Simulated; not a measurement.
**SnO$_{2}$: single-point calculation**

- system: SnO$_{2}$ (P1, 6 atoms in the cell)
- method: DFT r2SCAN, scalar-relativistic, plane waves, PAW, no spin polarisation

The structure derives from a Materials Project entry. It belongs to a series of runs on one base structure; here: all atoms moved at random (sigma 0.3 A a component), cell strained at random (sigma 0.03). Figures and captions count atoms from 1; the log counts them from 0 in places.

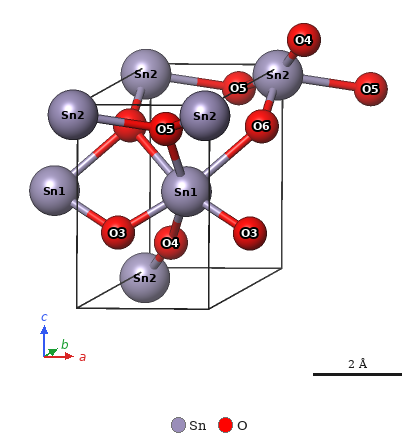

The structure (ball-and-stick view of the cell of the calculation, set on other vectors, seen slightly off an axis; bonded neighbours outside the cell are drawn too; atoms are numbered from 1 in the order of the input). An atom can appear more than once, as a periodic image.

## Key numbers

| quantity | value |
| --- | --- |
| outcome | converged |
| space group (tolerance 0.01 Å) | P1 (1) |
| electrons treated | 52 |
| free energy | −14345.9245 eV |
| Fermi energy | 10.349 eV |
| gap on the k-point mesh | 0.43 eV |
| pressure | 32.83 GPa |
| largest force (length of the vector) | 12.625 eV/Å |
| hardware | 2 threads of Intel Xeon (Granite Rapids), 32 GiB of memory available, shared host |
| wall time | 20 s (CPU time 40 s) |
| peak memory | 0.7 GiB |

## Input file
```yaml
crystal:
  lattice:
    - [4.7532267285, 0.0347743766, 0.0714187324]
    - [0.0353450739, 4.7642342549, 0.1500668651]
    - [0.0483418199, 0.0999369584, 3.2035739884]
  atoms:
    - { symbol: Sn, position: [0.4733951989, 0.4807206214, 0.5663960029] }
    - { symbol: Sn, position: [-0.0130169444, -0.0482547737, -0.0283004023] }
    - { symbol: O, position: [0.3706667068, 0.2979910718, 0.1062142391] }
    - { symbol: O, position: [0.79358008, 0.1641475972, 0.2741318816] }
    - { symbol: O, position: [0.2247671498, 0.8376269929, 0.5444273373] }
    - { symbol: O, position: [0.6506078088, 0.7677684903, 0.0371309414] }
basis:
  ecutwfc: 500
kpoints:
  mp_grid: { grid: [6, 6, 8] }
hamiltonian:
  xc: r2scan
scf:
  occupations: { method: gaussian, width: 0.05 }
output:
  forces: true
  stress: true
  eigenvalues: true
  write_density: true
  write_potential: true
  elf: true
  volumetric_format: npy
```

Command:
```bash
dft run input.yaml --threads 2 --pin off --max-ram 5120MiB --backend cpu --events-out ev --progress --plain --runs-dir out
```

## Output
```
Engine: dft, x86_64-unknown-linux-gnu
Pseudopotentials: kind: paw
Pseudopotential: Sn, paw, valence charge 14, recommended cutoff 500 eV (meta_gga), Sn.paw
Pseudopotential: O, paw, valence charge 6, recommended cutoff 500 eV (meta_gga), O.paw
Functional definition: r2SCAN
  parameter k0 = 0.174
  parameter k1 = 0.065
  parameter a1 = 4.9479
  exchange = r2scan_x(k0 = k0, k1 = k1, a1 = a1)
  correlation = r2scan_c
Crystal: 6 atoms, lattice volume = 72.455 Å³
Basis set: ecut = 500 eV, 1841 PW (Γ), exchange–correlation on 144×144×96 points (64 copies of the dense FFT grid, shifted against one another)
Bands: 32, of which v1, the nominal top of the filled ones, is band 26 counted from 1 (25 counted from 0)
Symmetry: 1 space group operations
Space group: P1 (ITA 1), of the structure as read, at distance tolerance 4.2e-5 Å
k-points: 148 of 288 (time reversal used)
Non-local potential: Sn, projectors of the file, l = 0: 2, l = 1: 2, l = 2: 2, l = 3: 2
Non-local potential: O, projectors of the file, l = 0: 2, l = 1: 2, l = 2: 1
PAW form: soft (Blöchl's): semilocal exchange-correlation on the pseudo side does not see the compensation charge
PAW frozen core: Sn, regenerated for the run's functional (the file was generated under x = pbe(κ = 0.804, μ = 0.2195149727645171), c = pbe(β = 0.06672455060314922))
PAW frozen core: O, regenerated for the run's functional (the file was generated under x = pbe(κ = 0.804, μ = 0.2195149727645171), c = pbe(β = 0.06672455060314922))
PAW one-centre angular grid: Sn, 590 points (default); XC on 249 of its mesh's 2787 points in the sphere
PAW one-centre angular grid: O, 302 points (default); XC on 160 Gauss nodes
Initial density: superposition of atomic densities (neutral atoms: chi_scale 0, normalization atom), corrected by the library's trained network
Initial wavefunctions: pseudopotential atomic-orbital guess
Functional: x = r2scan, c = r2scan; τ floored in thin density (d = 2e-4 eV/Å³)
SCF iter   1: F=—  HF=-14345.807881 eV  |F-HF|=—  |Δ(HF+E_count)|=         —  Δρ=1.24e-2  dr2=1.15e-1  dr2_τ=3.98e-1  ethr=1.77e-3  ⟨swp⟩=6.6  Hψ=21703  notcnv=0  defer=14
preconditioner: auto → Resta (q_TF=auto, 2.582 Å⁻¹)  ε∞=3.5  [insulator: Δε(μ)=0.553 eV  Ē_g=19.746 eV  σ=0.050 eV  W_gap=1.00  n_scr=18 (ndim 8)  ℏωp=31.5 eV  f_vac=0.039  D(μ)=0.00/eV (n_scr^D=0)  ε∞_Penn≈3.5]
SCF iter   2: F=—  HF=-14345.925121 eV  |F-HF|=—  |Δ(HF+E_count)|=   1.17e-1  Δρ=6.85e-3  dr2=1.83e-2  dr2_τ=2.63e-3  ethr=2.21e-4  ⟨swp⟩=2.0  Hψ=8781  notcnv=0  defer=261
SCF iter   3: F=—  HF=-14345.924927 eV  |F-HF|=—  |Δ(HF+E_count)|=   1.93e-4  Δρ=2.78e-3  dr2=4.15e-3  dr2_τ=5.34e-4  ethr=3.52e-5  ⟨swp⟩=3.0  Hψ=7428  notcnv=0  defer=261
SCF iter   4: F=—  HF=-14345.924537 eV  |F-HF|=—  |Δ(HF+E_count)|=   3.90e-4  Δρ=8.63e-4  dr2=4.28e-4  dr2_τ=9.76e-5  ethr=7.99e-6  ⟨swp⟩=2.2  Hψ=5934  notcnv=0  defer=261
SCF iter   5: F=—  HF=-14345.924502 eV  |F-HF|=—  |Δ(HF+E_count)|=   3.54e-5  Δρ=2.17e-4  dr2=2.54e-5  dr2_τ=2.45e-6  ethr=8.23e-7  ⟨swp⟩=2.0  Hψ=6326  notcnv=0  defer=261
SCF iter   6: F=—  HF=-14345.924515 eV  |F-HF|=—  |Δ(HF+E_count)|=   1.29e-5  Δρ=1.03e-4  dr2=6.75e-6  dr2_τ=9.02e-7  ethr=4.89e-8  ⟨swp⟩=2.3  Hψ=7205  notcnv=0  defer=261
SCF iter   7: F=—  HF=-14345.924513 eV  |F-HF|=—  |Δ(HF+E_count)|=   1.08e-6  Δρ=2.82e-5  dr2=4.60e-7  dr2_τ=6.26e-8  ethr=1.30e-8  ⟨swp⟩=2.0  Hψ=6399  notcnv=0  defer=261
SCF iter   8: F=-14345.924513 eV  HF=-14345.924513 eV  |F-HF|=3.06e-8  |Δ(HF+E_count)|=   5.69e-8  Δρ=9.47e-6  dr2=7.37e-8  dr2_τ=5.24e-9  ethr=1.92e-10  ⟨swp⟩=16.3  Hψ=39716  notcnv=0
SCF 1 converged in 8 iterations: F = -14345.924513 eV  dr2 = 7.37e-8
  greatest PAW one-centre occupation: 0.995 electrons in one spin orbital (limit 2), on the Sn atom at site 0 (counted from 0), in its partial waves of l = 2
```

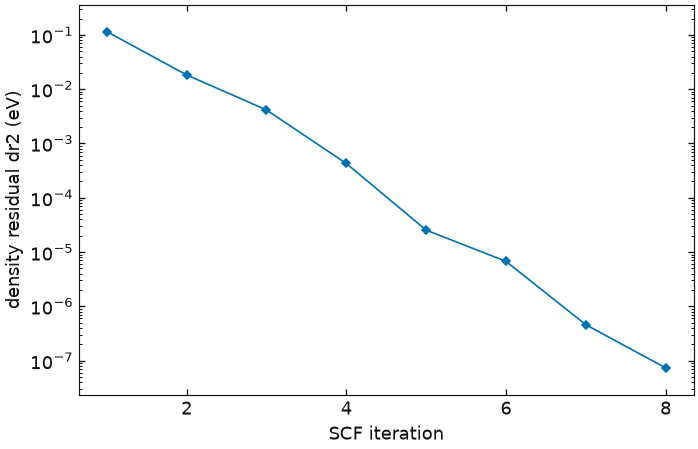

Convergence of the self-consistent field: density residual dr2 against the SCF iteration. The residual falls at every step.

```
SCF converged after 8 iterations
Free energy (F): -14345.924513 eV
Harris-Foulkes:  -14345.924513 eV  (|F-HF|=3.06e-8)
Internal energy: -14345.924513 eV  (E = F + TS)
E sigma→0 (E₀):  -14345.924513 eV
Fermi energy:    10.349275 eV
--- Per-component energies (eV) ---
  E_band       = -157.248415
  E_kinetic    = 1097.428826
  E_local      = -3052.496556  (includes V_loc(G=0)·N_el)
  E_nonlocal   = 133.889717
  E_hartree    = 1582.604833
  E_xc         = -1039.930148
  E_vxc        = -628.123413  (∫ρ·V_xc dr)
  E_paw        = -8983.406691  (= ΣΔE_a)
  E_vpaw       = -912.731591  (= ΣTr[D̂ρ^β])
  E_aug_tail   = 0.004032  (compensation charges beyond the density's cutoff)
  E_vtau       = 39.564470  (kinetic-family band-sum trace: ∫τ·v_τ [+ j·A + Jᵃ·Aᵃ] dr)
  E_ewald      = -4085.361402
  E_core_change = 1.342876  (= ΣΔE_core)
  E_smearing   = -0.000000  (= −TS)
  E_closure    = 0.000000  (closes the sum)
  Σ components = -14345.924513   (vs F -14345.924513, Δ=0.00e0)
--- Forces (eV/Å), atoms counted from 1 ---
  atom   1  Sn     3.72175582     3.06508197     1.35336208
  atom   2  Sn     6.55903737    -2.04845241    -3.37849443
  atom   3  O     -4.83121903    -1.49062695    -3.70957246
  atom   4  O     -2.31391017     8.37677653     9.15722744
  atom   5  O      0.31549030    -1.85172276    -2.25946246
  atom   6  O     -3.45116411    -6.05101122    -1.16308661
  max |Σ_I F_I| component: 4.52e-5 eV/Å
--- Stress (GPa, compression-positive) ---
       44.678600      -5.309892     -11.452427
       -5.309890      31.961239      16.255100
      -11.452418      16.255105      21.860507
  P = ⅓ Tr σ = 32.8334 GPa (328.334 kbar)
--- Band table (eV; the first three rows and the last of 148) ---
  k-point 0: bands = ["-13.3953", "-13.0258", "-12.1149", "-11.9972", "-11.9314", "-11.7750", "-11.7129", "-11.6666", "-11.3126", "-11.2613", "-10.1678", "-8.8805", "-8.5510", "-6.3593", "1.6153", "4.5767", "4.6679", "5.1561", "5.6412", "6.6259", "7.7290", "7.8905", "8.1306", "8.4127", "9.0261", "10.1331", "10.5655", "14.4780", "15.6695", "16.7534", "18.4538", "19.3999"]
  k-point 1: bands = ["-13.3923", "-12.9795", "-12.2052", "-12.0095", "-11.8979", "-11.7693", "-11.7043", "-11.6643", "-11.3222", "-11.2678", "-10.1646", "-8.7441", "-8.3698", "-6.3665", "1.6153", "4.4572", "4.6864", "4.9210", "5.5142", "6.2555", "7.3615", "7.5993", "7.8234", "8.3694", "9.1463", "10.0575", "11.4434", "14.9034", "15.9301", "16.8858", "18.5481", "19.3372"]
  k-point 2: bands = ["-13.4097", "-12.9245", "-12.3159", "-12.0109", "-11.8591", "-11.7596", "-11.7261", "-11.5843", "-11.3418", "-11.2758", "-10.0766", "-8.5374", "-7.9499", "-6.3470", "1.5649", "3.6022", "4.3407", "5.0809", "5.2875", "6.0290", "6.4300", "7.2091", "7.5386", "8.1179", "9.1957", "10.0115", "12.9377", "15.1317", "16.4530", "17.5365", "18.6759", "19.4541"]
  k-point 147: bands = ["-13.5066", "-13.0247", "-12.2392", "-12.0292", "-11.8389", "-11.8052", "-11.6251", "-11.4715", "-11.3299", "-11.2655", "-9.2951", "-8.6361", "-7.7375", "-6.2269", "1.0286", "1.6458", "3.6145", "4.6499", "5.8070", "6.3412", "6.8806", "7.1169", "7.6164", "8.4146", "8.7989", "9.5009", "13.9817", "15.0119", "16.1271", "16.7813", "19.2453", "20.0958"]
```

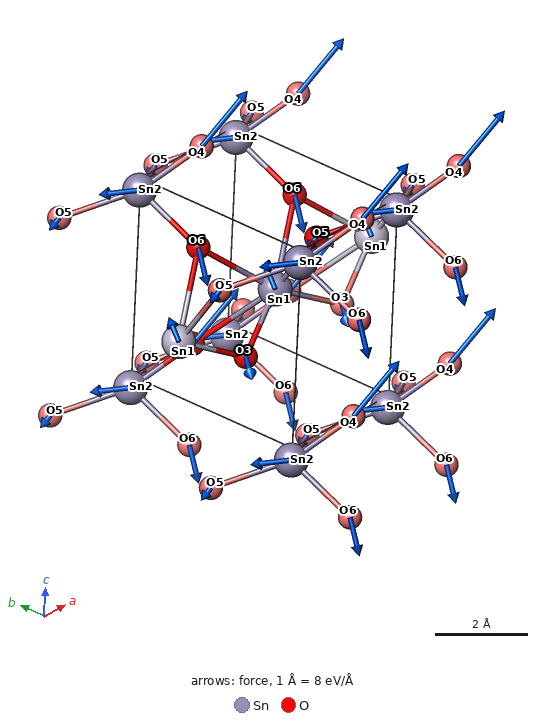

Forces on the atoms as blue arrows (ball-and-stick view of the cell of the calculation, set on other vectors, seen at an oblique angle; neighbours outside the cell are drawn fainter; atoms are numbered from 1 in the order of the input). The largest act on O4 (12.62 eV/Å); Sn2 (7.66 eV/Å); O6 (7.06 eV/Å); O3 (6.27 eV/Å), among others. The geometry is not a stationary point of this energy.

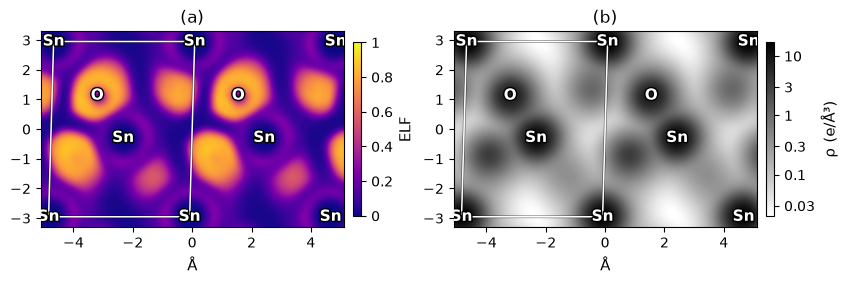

(a) electron localisation function; (b) valence electron density on the (101̄) plane of the conventional cell. Atoms in the plane: Sn and O. Sn–O (1.69 Å): ρ is about 1.5 e/Å³ halfway; the ELF is about 0.25 at the midpoint. Away from the nuclei the density in this plane falls to 0.02 e/Å³ at its lowest. The fields are those of the smooth PAW valence density.

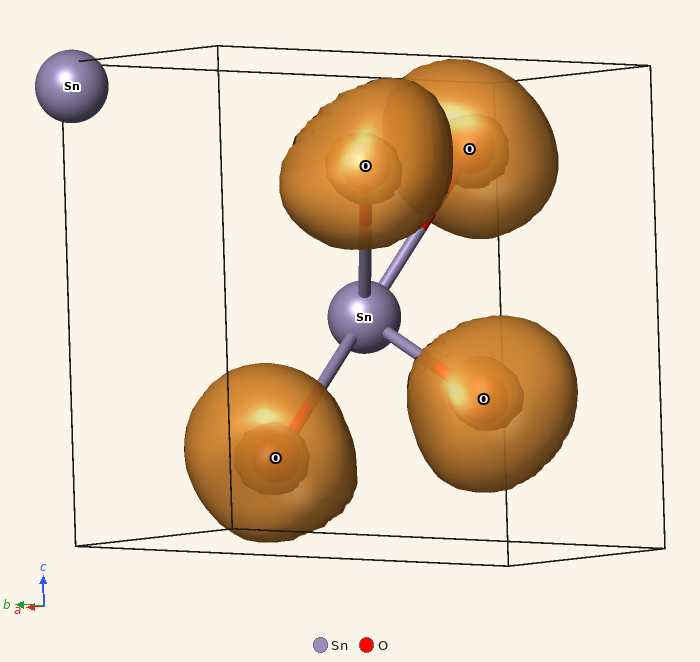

Isosurface of the electron localisation function at 0.7 (orange), seen at an oblique angle. Only the valence region is drawn (cores and ρ < 0.01 e/Å³ removed). Sticks mark near contacts. The outline is the cell set on symmetry axes. Along the contacts the grid gives the following. Sn–O (1.69 Å): the ELF is about 0.25 at the midpoint. Sn–O (1.84 Å): the ELF is about 0.25 at the midpoint.
